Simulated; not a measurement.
# Single-point calculation of Zr16HS32 (charge −1) (part 1 of 2)

The run: single-point calculation of Zr16HS32 (defect cell, 49 atoms in the cell, total charge −1). Method and program: DFT, PBE, plane waves, PAW, no spin polarisation.

The structure derives from a Materials Project entry. Some settings of this run were made unusual or wrong on purpose.

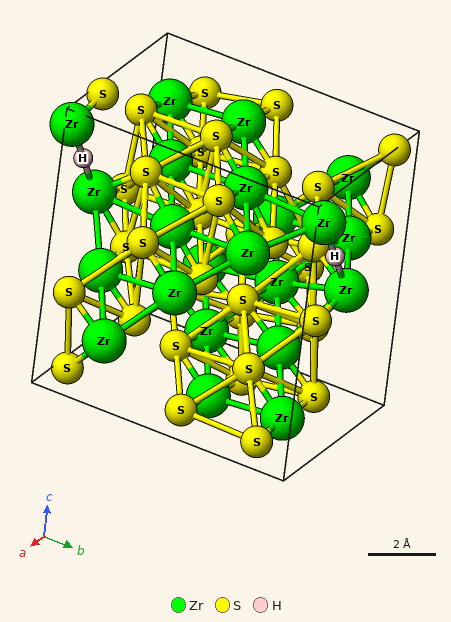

*The structure (ball-and-stick view of the cell of the calculation, seen slightly off an axis).*

Input file:
```yaml
crystal:
  lattice:
    - [-5.15929163, 4.46807762, -4.7305358]
    - [5.15929163, 4.46807762, 4.7305358]
    - [5.15929163, -4.46807762, -4.7305358]
  atoms:
    - { symbol: Zr, position: [0.5819233484, 0.001256356, 0.5806669924] }
    - { symbol: Zr, position: [-0.0819233484, -0.001256356, -0.0806669924] }
    - { symbol: Zr, position: [0.7648912569, 0.1258488703, 0.3895467149] }
    - { symbol: Zr, position: [0.2342340391, 0.1228898099, 0.8605283224] }
    - { symbol: Zr, position: [0.511121841, 0.2499737521, 0.761491304] }
    - { symbol: Zr, position: [-0.011121841, 0.250369463, 0.2388519111] }
    - { symbol: Zr, position: [0.7648912569, 0.375344542, 0.6390423866] }
    - { symbol: Zr, position: [0.2342340391, 0.3737057166, 0.1113442292] }
    - { symbol: Zr, position: [0.4892341988, 0.4991155506, -0.0098813519] }
    - { symbol: Zr, position: [0.0107658012, 0.5008844494, 0.5098813519] }
    - { symbol: Zr, position: [0.7351087431, 0.624655458, 0.8609576134] }
    - { symbol: Zr, position: [0.2657659609, 0.6262942834, 0.3886557708] }
    - { symbol: Zr, position: [0.511121841, 0.749630537, 0.2611480889] }
    - { symbol: Zr, position: [0.7351087431, 0.8741511297, 0.1104532851] }
    - { symbol: Zr, position: [-0.011121841, 0.7500262479, 0.738508696] }
    - { symbol: Zr, position: [0.2657659609, 0.8771101901, 0.6394716776] }
    - { symbol: S, position: [0.142382794, 0.1840964436, 0.1784589827] }
    - { symbol: S, position: [0.7299136529, 0.2377333796, 0.7792489771] }
    - { symbol: S, position: [0.4243278319, 0.3305051433, 0.0938226886] }
    - { symbol: S, position: [0.9586871153, 0.3378422987, 0.6208448166] }
    - { symbol: S, position: [0.1863499452, 0.4432367799, 0.4776158423] }
    - { symbol: S, position: [0.6928647032, 0.472899168, 0.9848995545] }
    - { symbol: S, position: [0.4373556037, 0.5656552061, 0.349303363] }
    - { symbol: S, position: [0.9413636177, 0.5995030507, 0.8630559335] }
    - { symbol: S, position: [0.1863499452, 0.7087341029, 0.7431131653] }
    - { symbol: S, position: [0.6928647032, 0.7079651486, 0.2199655352] }
    - { symbol: S, position: [0.4473037907, 0.8110200422, 0.6362837484] }
    - { symbol: S, position: [0.9192156437, 0.8518198662, 0.0673957775] }
    - { symbol: S, position: [0.142382794, 0.9639238114, 0.9582863504] }
    - { symbol: S, position: [0.4373556037, 0.0880522407, 0.8717003976] }
    - { symbol: S, position: [0.7299136529, 0.9506646758, 0.4921802734] }
    - { symbol: S, position: [0.9413636177, 0.0783076842, 0.341860567] }
    - { symbol: S, position: [0.5807843563, 0.1481801338, 0.4326042225] }
    - { symbol: S, position: [0.0526962093, 0.1889799578, 0.8637162516] }
    - { symbol: S, position: [0.8071352968, 0.2920348514, 0.2800344648] }
    - { symbol: S, position: [0.3136500548, 0.2912658971, 0.7568868347] }
    - { symbol: S, position: [0.5586363823, 0.4004969493, 0.6369440665] }
    - { symbol: S, position: [0.0626443963, 0.4343447939, 0.150696637] }
    - { symbol: S, position: [0.8071352968, 0.527100832, 0.5151004455] }
    - { symbol: S, position: [0.3136500548, 0.5567632201, 0.0223841577] }
    - { symbol: S, position: [0.5413128847, 0.6621577013, 0.8791551834] }
    - { symbol: S, position: [0.0756721681, 0.6694948567, 0.4061773114] }
    - { symbol: S, position: [0.7700863471, 0.7622666204, 0.7207510229] }
    - { symbol: S, position: [0.357617206, 0.8159035564, 0.3215410173] }
    - { symbol: S, position: [0.5586363823, 0.9216923158, 0.158139433] }
    - { symbol: S, position: [0.7700863471, 0.0493353242, 0.0078197266] }
    - { symbol: S, position: [0.0626443963, 0.9119477593, 0.6282996024] }
    - { symbol: S, position: [0.357617206, 0.0360761886, 0.5417136496] }
    - { symbol: H, position: [0.75, 0.0, 0.75] }
  host:
    lattice:
      - [3.6852083103, 0.0, 0.0]
      - [-1.8426041552, 3.191484015, 0.0]
      - [0.0, 0.0, 6.7579082908]
    atoms:
      - { symbol: Zr, position: [0.0, 0.0, 0.0] }
      - { symbol: S, position: [0.6666666667, 0.3333333333, 0.7856836161] }
      - { symbol: S, position: [0.3333333333, 0.6666666667, 0.2143163839] }
total_charge: -1
basis:
  ecutwfc: 420
  xc_grid: 2
kpoints:
  mp_grid: { grid: [2, 2, 2], shift: [0.5, 0.5, 0.5] }
hamiltonian:
  xc: pbe
scf:
  occupations: { method: gaussian, width: 0.01 }
  max_iter: 80
output:
  forces: true
  eigenvalues: true
```

Command:
```bash
dft run input.yaml --threads 4 --pin off --max-ram 6144MiB --backend cpu --events-out ev --progress --plain --runs-dir out
```

Log:
```
Engine: dft, x86_64-unknown-linux-gnu
Pseudopotentials: kind: paw
Pseudopotential: Zr, paw, valence charge 12, recommended cutoff 420 eV (normal), Zr.paw
Pseudopotential: S, paw, valence charge 6, recommended cutoff 420 eV (normal), S.paw
Pseudopotential: H, paw, valence charge 1, recommended cutoff 420 eV (normal), H.paw
Functional definition: PBE
  parameter kappa = 0.804
  parameter beta = 0.06672455060314922
  exchange = pbe_x(kappa = kappa, mu = beta*pi^2/3)
  correlation = pbe_c(beta = beta)
Crystal: 49 atoms, lattice volume = 436.195 Å³
Basis set: ecut = 420 eV, 8489 PW (Γ), exchange–correlation on 120×120×120 points (8 copies of the dense FFT grid, shifted against one another)
Bands: 242, of which v1, the nominal top of the filled ones, is band 193 counted from 1 (192 counted from 0)
Symmetry: 4 space group operations
Space group: C2/m (ITA 12), of the structure as read, at distance tolerance 7.6e-5 Å
k-points: 4 of 8
Non-local potential: Zr, projectors of the file, l = 0: 3, l = 1: 2, l = 2: 2, l = 3: 2
Non-local potential: S, projectors of the file, l = 0: 2, l = 1: 2, l = 2: 2
Non-local potential: H, projectors of the file, l = 0: 2, l = 1: 1
PAW form: soft (Blöchl's): semilocal exchange-correlation on the pseudo side does not see the compensation charge
PAW one-centre angular grid: Zr, 590 points (default); XC on 64 Gauss nodes
PAW one-centre angular grid: S, 110 points (default); XC on 64 Gauss nodes
PAW one-centre angular grid: H, 110 points (default); XC on 64 Gauss nodes
Initial density: superposition of atomic densities (neutral atoms scaled as one to the charged cell's electrons: chi_scale 0, normalization atom), corrected by the library's trained network
Initial wavefunctions: pseudopotential atomic-orbital guess
Functional: x = pbe(κ = 0.804, μ = 0.2195149727645171), c = pbe(β = 0.06672455060314922)
SCF iter   1: F=—  HF=-95264.091243 eV  |F-HF|=—  |Δ(HF+E_count)|=         —  Δρ=1.18e-1  dr2=2.42e2  ethr=1.77e-3  ⟨swp⟩=8.0  Hψ=5271  notcnv=0  defer=115
preconditioner: auto → Resta (q_TF=auto, 2.673 Å⁻¹)  ε∞=5.0  [insulator: Δε(μ)=0.019 eV  Ē_g=16.682 eV  σ=0.010 eV  W_gap=0.82  n_scr=146 (ndim 8)  ℏωp=33.5 eV  f_vac=0.003  D(μ)=30.32/eV (n_scr^D=328)  ε∞_Penn≈5.0]
SCF iter   2: F=—  HF=-95219.116843 eV  |F-HF|=—  |Δ(HF+E_count)|=    4.50e1  Δρ=4.18e-2  dr2=2.98e1  ethr=1.77e-3  ⟨swp⟩=4.5  Hψ=2300  notcnv=0  defer=164
preconditioner: auto → Kerker (q_TF=auto, 2.673 Å⁻¹)  [metal: Δε(μ)=0.006 eV  Ē_g=17.117 eV  σ=0.010 eV  W_gap=0.30  n_scr=146 (ndim 8)  ℏωp=33.5 eV  f_vac=0.006  D(μ)=68.82/eV (n_scr^D=1098)]
SCF iter   3: F=—  HF=-95213.141068 eV  |F-HF|=—  |Δ(HF+E_count)|=    5.98e0  Δρ=1.37e-2  dr2=7.20e-1  ethr=1.77e-3  ⟨swp⟩=5.5  Hψ=2314  notcnv=0  defer=164
SCF iter   4: F=—  HF=-95213.074105 eV  |F-HF|=—  |Δ(HF+E_count)|=   6.70e-2  Δρ=2.80e-3  dr2=5.27e-2  ethr=1.86e-4  ⟨swp⟩=3.0  Hψ=1740  notcnv=0  defer=170
preconditioner: auto → Resta (q_TF=auto, 2.673 Å⁻¹)  ε∞=5.0  [insulator: Δε(μ)=0.016 eV  Ē_g=16.311 eV  σ=0.010 eV  W_gap=0.74  n_scr=146 (ndim 8)  ℏωp=32.5 eV  f_vac=0.002  D(μ)=38.29/eV (n_scr^D=476)  ε∞_Penn≈5.0]
SCF iter   5: F=—  HF=-95213.075298 eV  |F-HF|=—  |Δ(HF+E_count)|=   1.19e-3  Δρ=1.02e-3  dr2=4.68e-3  ethr=1.36e-5  ⟨swp⟩=3.2  Hψ=1453  notcnv=0  defer=98
automatic band count: iteration 5 solves 224 bands in place of 242: the levels show a gap, and the empty bands left out lie too high to hold charge; the band table lists the bands solved (type scf.n_extra_bands for more)
SCF iter   6: F=—  HF=-95213.077220 eV  |F-HF|=—  |Δ(HF+E_count)|=   1.92e-3  Δρ=2.33e-4  dr2=3.43e-4  ethr=1.21e-6  ⟨swp⟩=2.0  Hψ=1337  notcnv=0  defer=98
SCF iter   7: F=—  HF=-95213.077326 eV  |F-HF|=—  |Δ(HF+E_count)|=   1.06e-4  Δρ=8.90e-5  dr2=4.31e-5  ethr=8.90e-8  ⟨swp⟩=3.0  Hψ=1507  notcnv=0  defer=98
SCF iter   8: F=—  HF=-95213.077131 eV  |F-HF|=—  |Δ(HF+E_count)|=   1.95e-4  Δρ=1.96e-5  dr2=2.12e-6  ethr=1.12e-8  ⟨swp⟩=2.0  Hψ=1311  notcnv=0  defer=98
SCF iter   9: F=—  HF=-95213.077131 eV  |F-HF|=—  |Δ(HF+E_count)|=   4.54e-7  Δρ=4.25e-6  dr2=1.14e-7  ethr=5.49e-10  ⟨swp⟩=3.2  Hψ=1687  notcnv=0  defer=98
SCF iter  10: F=-95213.077131 eV  HF=-95213.077131 eV  |F-HF|=2.69e-9  |Δ(HF+E_count)|=   2.34e-8  Δρ=9.88e-7  dr2=7.20e-9  ethr=2.59e-11  ⟨swp⟩=17.2  Hψ=5101  notcnv=0
SCF 1 converged in 10 iterations: F = -95213.077131 eV  dr2 = 7.20e-9
  greatest PAW one-centre occupation: 1.003 electrons in one spin orbital (limit 2), on the Zr atom at site 14 (counted from 0), in its partial waves of l = 1
```

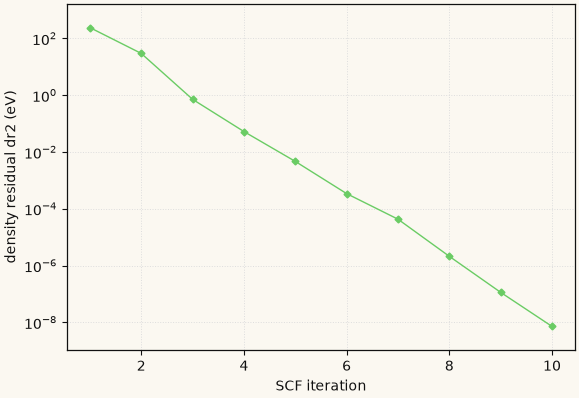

*Convergence of the self-consistent field: density residual dr2 against the SCF iteration.*

The residual falls at every step.

```
SCF converged after 10 iterations
Free energy (F): -95213.077131 eV
Harris-Foulkes:  -95213.077131 eV  (|F-HF|=2.69e-9)
Internal energy: -95213.075919 eV  (E = F + TS)
E sigma→0 (E₀):  -95213.076525 eV
Entropy (-TS):   -0.001212 eV (-0.025 meV/atom)
Fermi energy:    25.312874 eV
--- Per-component energies (eV) ---
  E_band       = 3117.649288
  E_kinetic    = 11105.675168
  E_local      = -19890.950824  (includes V_loc(G=0)·N_el)
  E_nonlocal   = 2396.365082
  E_hartree    = 8917.333274
  E_xc         = -6354.590432
  E_vxc        = -6731.149646  (∫ρ·V_xc dr)
  E_paw        = -66625.986135  (= ΣΔE_a)
  E_vpaw       = -1596.955206  (= ΣTr[D̂ρ^β])
  E_aug_tail   = -0.000867  (compensation charges beyond the density's cutoff)
  E_ewald      = -24760.921186
  E_smearing   = -0.001212  (= −TS)
  E_closure    = -0.000000  (closes the sum)
  E_deformation_potential = -35.971475  (in the stress; not in F)
  Σ components = -95213.077131   (vs F -95213.077131, Δ=0.00e0)
--- Forces (eV/Å), atoms counted from 1 ---
  atom   1  Zr     0.00000000    -0.10592461    -7.46255172
  atom   2  Zr    -0.00000000     0.10592461     7.46255172
  atom   3  Zr    -1.82084080     2.21161238    -3.71154391
  atom   4  Zr     0.35280916     2.51284200     3.33315187
  atom   5  Zr     2.19586223    -0.37705879    -3.56516734
  atom   6  Zr     2.19586223     0.37705879     3.56516734
  atom   7  Zr     1.82084080     2.21161238    -3.71154391
  atom   8  Zr    -0.35280916     2.51284200     3.33315187
  atom   9  Zr    -0.00000000    -2.18671386     1.34003461
  atom  10  Zr     0.00000000     2.18671386    -1.34003461
  atom  11  Zr    -1.82084080    -2.21161238     3.71154391
  atom  12  Zr     0.35280916    -2.51284200    -3.33315187
  atom  13  Zr    -2.19586223    -0.37705879    -3.56516734
  atom  14  Zr     1.82084080    -2.21161238     3.71154391
  atom  15  Zr    -2.19586223     0.37705879     3.56516734
  atom  16  Zr    -0.35280916    -2.51284200    -3.33315187
  atom  17  S    -13.60691621    -7.73515166   -34.48712210
  atom  18  S     10.31046914     5.16538487   -33.64945444
  atom  19  S      0.00000000    -1.33926376   -37.63888679
  atom  20  S      0.00000000     0.54070724   -37.60198682
  atom  21  S     -3.36395125    -0.72166699   -37.07463435
  atom  22  S      2.30786763     2.02723782   -37.78677209
  atom  23  S     -4.40896950    -1.52698582   -37.27654016
  atom  24  S      3.09152484     1.39895871   -37.31652431
  atom  25  S      3.36395125    -0.72166699   -37.07463435
  atom  26  S     -2.30786763     2.02723782   -37.78677209
  atom  27  S      0.00000000   -10.52870727   -33.73393368
  atom  28  S     -0.00000000    14.68687380   -34.37413693
  atom  29  S     13.60691621    -7.73515166   -34.48712210
  atom  30  S      4.40896950    -1.52698582   -37.27654016
  atom  31  S    -10.31046914     5.16538487   -33.64945444
  atom  32  S     -3.09152484     1.39895871   -37.31652431
  atom  33  S      0.00000000   -14.68687380    34.37413693
  atom  34  S     -0.00000000    10.52870727    33.73393368
  atom  35  S      2.30786763    -2.02723782    37.78677209
  atom  36  S     -3.36395125     0.72166699    37.07463435
  atom  37  S     -3.09152484    -1.39895871    37.31652431
  atom  38  S      4.40896950     1.52698582    37.27654016
  atom  39  S     -2.30786763    -2.02723782    37.78677209
  atom  40  S      3.36395125     0.72166699    37.07463435
  atom  41  S     -0.00000000    -0.54070724    37.60198682
  atom  42  S     -0.00000000     1.33926376    37.63888679
  atom  43  S    -10.31046914    -5.16538487    33.64945444
  atom  44  S     13.60691621     7.73515166    34.48712210
  atom  45  S      3.09152484    -1.39895871    37.31652431
  atom  46  S     10.31046914    -5.16538487    33.64945444
  atom  47  S     -4.40896950     1.52698582    37.27654016
  atom  48  S    -13.60691621     7.73515166    34.48712210
  atom  49  H     -0.00000000     0.00000000    -0.00000000
  max |Σ_I F_I| component: 8.53e-14 eV/Å
--- Band table (eV) ---
```

Cost: the run behind this (49 atoms in its input) took 11 s of wall time on 4 threads of Intel Xeon Platinum 8375C (Ice Lake), with a peak memory of 2.4 GiB. The machine was shared, so the time is rough. The program was a development build.
